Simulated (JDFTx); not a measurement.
**Nd: single-point calculation at one volume of an equation of state**

The run: single-point calculation at one volume of an equation of state of Nd (Im-3m, 1 atom in the cell). Method and program: Kohn-Sham DFT of a periodic cell, PBE, PseudoDojo-SR-PBE-0.4-3plus, no spin polarisation (JDFTx 1.7.0 (patched build)).

The structure derives from a Materials Project entry. It belongs to a series of runs on one base structure; here: volume scaled by 1.02.

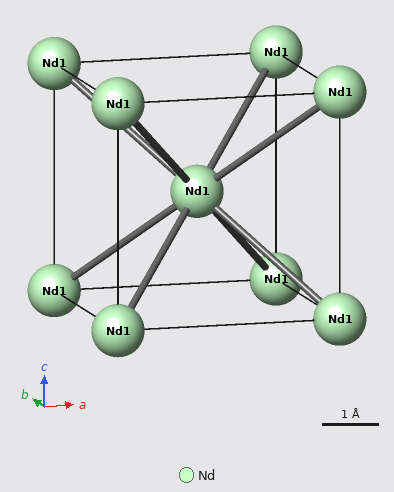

**Figure 1.** The structure as given in the input (ball-and-stick view of the cell 2 times as large as that of the calculation, set on its symmetry axes, seen slightly off an axis; atoms are numbered from 1 in the order of the input). Near neighbours in the crystal (not all of them lie inside the picture): Nd has 8 Nd at 3.62 Å.

Input
```
lattice \
   -3.9480446642     3.9480446642     3.9480446642 \
    3.9480446642    -3.9480446642     3.9480446642 \
    3.9480446642     3.9480446642    -3.9480446642
coords-type Lattice
ion Nd     0.0000000000     0.0000000000     0.0000000000 1

ion-species pseudo/Nd.upf
elec-cutoff 25
elec-ex-corr gga-PBE
kpoint-folding 9 9 9
elec-smearing Fermi 0.0018374661
elec-n-bands 11
electronic-SCF nIterations 100 energyDiffThreshold 1e-09
electronic-minimize nIterations 30 energyDiffThreshold 1e-7
forces-output-coords Cartesian

dump-name run.$VAR
dump End Ecomponents EigStats BandEigs Kpoints Forces Stress ElecDensity Dtot KEdensity
```

Run on 1 thread of Arm Neoverse V2, 24 GiB of memory available, shared host.

Launch command:
```bash
jdftx -c 1 -i Nd.in -o Nd.out
```

Log
```
*************** JDFTx 1.7.0 (patched build) ***************

Input parsed successfully to the following command list (including defaults):
[... the input with its defaults ...]

---------- Setting up symmetries ----------

Found 48 point-group symmetries of the bravais lattice
Found 48 space-group symmetries with basis
Applied RMS atom displacement 0 bohrs to make symmetries exact.

---------- Initializing the Grid ----------
R =
[     -3.94804      3.94804      3.94804  ]
[      3.94804     -3.94804      3.94804  ]
[      3.94804      3.94804     -3.94804  ]
unit cell volume = 246.154
G =
[ -1.46134e-17   0.795734   0.795734  ]
[   0.795734 -1.46134e-17   0.795734  ]
[   0.795734   0.795734 -1.46134e-17  ]
Minimum fftbox size, Smin = [  32  32  32  ]
Chosen fftbox size, S = [  32  32  32  ]

---------- Exchange Correlation functional ----------
Initalized PBE GGA exchange.
Initalized PBE GGA correlation.

---------- Setting up pseudopotentials ----------
Width of ionic core gaussian charges (only for fluid interactions / plotting) set to 0

Reading pseudopotential file 'pseudo/Nd.upf':
  'Nd' pseudopotential, 'PBE' functional
  Generated using ONCVPSP code by D. R. Hamann
  11 valence electrons, 4 orbitals, 7 projectors, 1001 radial grid points, with lMax = 3
    5S    l: 0   occupation:  2.0   eigenvalue: -1.605999
    5P    l: 1   occupation:  6.0   eigenvalue: -0.906753
    5D    l: 2   occupation:  1.0   eigenvalue: -0.107464
    6S    l: 0   occupation:  2.0   eigenvalue: -0.142192
  Core radius for overlap checks: 2.49 bohrs.

Initialized 1 species with 1 total atoms.

Folded 1 k-points by 9x9x9 to 729 k-points.

---------- Setting up k-points, bands, fillings ----------
Reduced to 35 k-points under symmetry.
Computing the number of bands and number of electrons
Calculating initial fillings.
nElectrons:  11.000000   nBands: 11   nStates: 35

----- Setting up reduced wavefunction bases (one per k-point) -----
average nbasis = 1469.743 , ideal nbasis = 1469.637

---------- Setting up ewald sum ----------
Optimum gaussian width for ewald sums = 2.465074 bohr.
Real space sum over 2197 unit cells with max indices [  6  6  6  ]
Reciprocal space sum over 2197 terms with max indices [  6  6  6  ]

---------- Allocating electronic variables ----------
Initializing wave functions:  linear combination of atomic orbitals
Note: number of bands (11) exceeds available atomic orbitals (10)
Nd pseudo-atom occupations:   s ( 2 2 )  p ( 6 )  d ( 1 )
	FillingsUpdate:  mu: +0.386517089  nElectrons: 11.000000
LCAOMinimize: Iter:   0  F: -34.3913606865911561  |grad|_K:  1.086e-04  alpha:  1.000e+00
	FillingsUpdate:  mu: +0.386263927  nElectrons: 11.000000
LCAOMinimize: Iter:   1  F: -34.3913830226485189  |grad|_K:  5.067e-06  alpha:  8.950e-01  linmin: -3.500e-03  cgtest:  7.203e-02
LCAOMinimize: Encountered beta<0, resetting CG.
	FillingsUpdate:  mu: +0.386267443  nElectrons: 11.000000
LCAOMinimize: Iter:   2  F: -34.3913830770537601  |grad|_K:  2.502e-07  alpha:  1.001e+00  linmin: -8.945e-04  cgtest:  9.489e-03
	FillingsUpdate:  mu: +0.386266934  nElectrons: 11.000000
LCAOMinimize: Iter:   3  F: -34.3913830771705662  |grad|_K:  1.060e-08  alpha:  9.146e-01  linmin:  1.038e-02  cgtest: -9.119e-02
LCAOMinimize: Converged (|Delta F|<1.000000e-06 for 2 iters).

-------- Electronic minimization -----------
Will mix electronic density at each iteration.
	FillingsUpdate:  mu: +0.386266934  nElectrons: 11.000000
	FillingsUpdate:  mu: +0.381266143  nElectrons: 11.000000
SCF: Cycle:  0   F: -34.402391304971914   dF: -1.101e-02   |Residual|: 2.429e-02   |deigs|: 6.776e-02
	FillingsUpdate:  mu: +0.379224128  nElectrons: 11.000000
SCF: Cycle:  1   F: -34.402889828465376   dF: -4.985e-04   |Residual|: 1.260e-02   |deigs|: 5.725e-03
	FillingsUpdate:  mu: +0.377110926  nElectrons: 11.000000
SCF: Cycle:  2   F: -34.403073086815070   dF: -1.833e-04   |Residual|: 2.936e-03   |deigs|: 5.346e-03
	FillingsUpdate:  mu: +0.377246877  nElectrons: 11.000000
SCF: Cycle:  3   F: -34.403072328990184   dF: +7.578e-07   |Residual|: 1.132e-03   |deigs|: 6.477e-04
	FillingsUpdate:  mu: +0.377082963  nElectrons: 11.000000
SCF: Cycle:  4   F: -34.403073664007195   dF: -1.335e-06   |Residual|: 2.051e-04   |deigs|: 4.199e-04
	FillingsUpdate:  mu: +0.377056279  nElectrons: 11.000000
SCF: Cycle:  5   F: -34.403073720565658   dF: -5.656e-08   |Residual|: 1.383e-04   |deigs|: 9.147e-05
	FillingsUpdate:  mu: +0.377061375  nElectrons: 11.000000
SCF: Cycle:  6   F: -34.403073729509003   dF: -8.943e-09   |Residual|: 2.833e-05   |deigs|: 4.162e-05
	FillingsUpdate:  mu: +0.377062330  nElectrons: 11.000000
SCF: Cycle:  7   F: -34.403073730041243   dF: -5.322e-10   |Residual|: 1.252e-05   |deigs|: 3.679e-05
	FillingsUpdate:  mu: +0.377063510  nElectrons: 11.000000
SCF: Cycle:  8   F: -34.403073730162816   dF: -1.216e-10   |Residual|: 2.627e-06   |deigs|: 3.962e-05
SCF: Converged (|Delta E|<1.000000e-09 for 2 iters).

Setting wave functions to eigenvectors of Hamiltonian

# Stress tensor in Cartesian coordinates [Eh/a0^3]:
[  3.39889e-05            0            0  ]
[            0  3.39889e-05            0  ]
[            0            0  3.39889e-05  ]

# Ionic positions in lattice coordinates:
ion Nd   0.000000000000000   0.000000000000000   0.000000000000000 1

# Forces in Cartesian coordinates:
force Nd  -0.000000000000000  -0.000000000000000  -0.000000000000000 1

# Energy components:
   Eewald =      -27.8838820760766239
       EH =        4.5978331150091307
     Eloc =      -16.3383265904190473
      Enl =        1.9190659385532933
      Exc =       -9.3265889431098081
 Exc_core =        3.8111489736957869
       KE =        8.8186355707403781
-------------------------------------
     Etot =      -34.4021140116068835
       TS =        0.0009597185559300
-------------------------------------
        F =      -34.4030737301628164

IonicMinimize: Iter:   0  F: -34.403073730162816  |grad|_K:  0.000e+00
IonicMinimize: Converged (|grad|_K<1.000000e-04).

#--- Lowdin population analysis ---
# oxidation-state Nd +0.019

Dumping 'run.eigStats' ...
	eMin: -1.022985 at state 0 ( [ +0.000000 +0.000000 +0.000000 ] spin 0 )
	HOMO: +0.376981 at state 22 ( [ +0.111111 +0.444444 -0.333333 ] spin 0 )
	mu  : +0.377064
	LUMO: +0.377914 at state 7 ( [ +0.000000 +0.111111 +0.333333 ] spin 0 )
	eMax: +0.792586 at state 12 ( [ +0.111111 +0.111111 +0.111111 ] spin 0 )
	HOMO-LUMO gap: +0.000932
	Optical gap  : +0.009240 at state 25 ( [ +0.222222 +0.222222 +0.222222 ] spin 0 )
Done!
```

Results in brief

- outcome: converged
- space group (tolerance 0.01 Å): Im-3m (229)
- electrons treated: 11
- free energy: −936.1553 eV
- Fermi energy: 10.260 eV
- gap on the k-point mesh: none (metallic)
- pressure: −1.00 GPa
- largest force (length of the vector): under 0.001 eV/Å
- wall time: 11 s
- peak memory: 0.06 GiB

Remarks

Points of doubt noted for this run: f electrons in core.
